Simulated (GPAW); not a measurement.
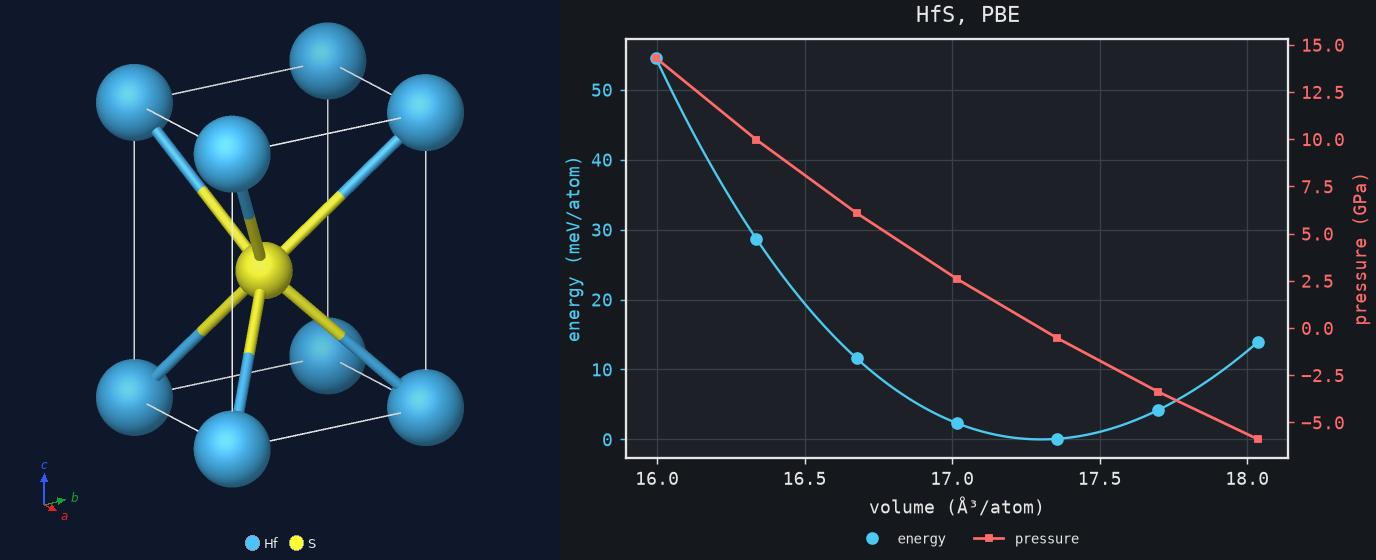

The figure shows the energy and pressure against volume for HfS, space group P-6m2 (No. 187). The conventional cell is drawn beside the plot.

Cell as given: a = 3.385 Å, b = 3.385 Å, c = 3.429 Å, α = 90.00°, β = 90.00°, γ = 120.00°; 2 atoms.

Calculation (GPAW 26.7.0): PAW DFT in plane waves, on a grid or in atomic orbitals, no spin polarisation; energies at scaled volumes of the given cell, shape and fractions fixed, counted from the fit's minimum, third-order Birch-Murnaghan fit. Level: PBE.

- k mesh: 9×9×8
- occupations: Fermi–Dirac
- smearing width: 0.05 eV
- potentials: GPAW PAW data sets (gpaw data 1.2.1)
- wave cutoff: 600 eV
- program settings: basis pw

Tabulate the plotted points.

| volume (Å³/atom) | energy (meV/atom) | pressure (GPa) |
| --- | --- | --- |
| 16.00 | 54.55 | 14.31 |
| 16.34 | 28.71 | 9.98 |
| 16.68 | 11.59 | 6.09 |
| 17.02 | 2.32 | 2.60 |
| 17.36 | 0.09 | −0.54 |
| 17.70 | 4.18 | −3.37 |
| 18.04 | 13.97 | −5.90 |

Limits of the calculation: the atomic fractions, and in a volume scan the shape, are frozen while scaling, which makes layered, chain and framework solids too stiff.

Time and hardware: the PBE equation of state behind this (2 atoms in its input) needed 97 s on one thread of Arm Neoverse V2. The host was shared, so the time is rough.
